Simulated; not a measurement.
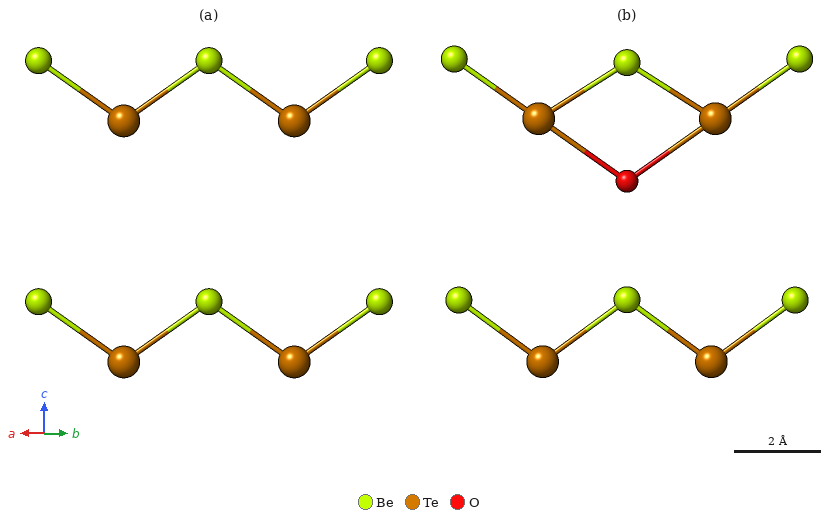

Left: perfect BeTe. Right: the same region with one point defect, after relaxing the atoms in a supercell of 32 sites. A ball-and-stick model of the atoms within 6.0 Å of one point, in a slice 3.4 Å thick across the line of sight, seen along [110].

Level of theory: DFT PBEsol, scalar-relativistic, plane waves, PAW. (plane-wave cutoff 420 eV; k-point mesh 2 × 2 × 2; occupations gaussian; smearing width 0.01 eV; mesh shifted by (0.5, 0.5, 0.5); collinear spin) The cell is small and the k-mesh coarse, so the numbers are rough. A uniform background neutralises the charged cell. The axes drawn are those of the host's conventional cell.

Q: What kind of defect was made?

A: An extra oxygen atom is put between the host's atoms (an interstitial).

The charge state of the cell is −1.

Q: What does the relaxation do around it?

A: The O atom starts with 4 Te at 2.43 Å, 6 Be at 2.80 Å around its place and ends with 4 Te at 2.52 Å, 6 Be at 2.76 Å. Of the host's atoms, a tellurium atom moves furthest from its site, by 0.09 Å.

Wall times, where recorded: PBEsol single point (32 atoms), 16 s; PBEsol relaxation (33 atoms), 2.6 min. They ran on 4 threads of Arm Neoverse V1. The times give a sense of scale, and aren't a controlled comparison. The machines were shared with other jobs. The program was a development build.
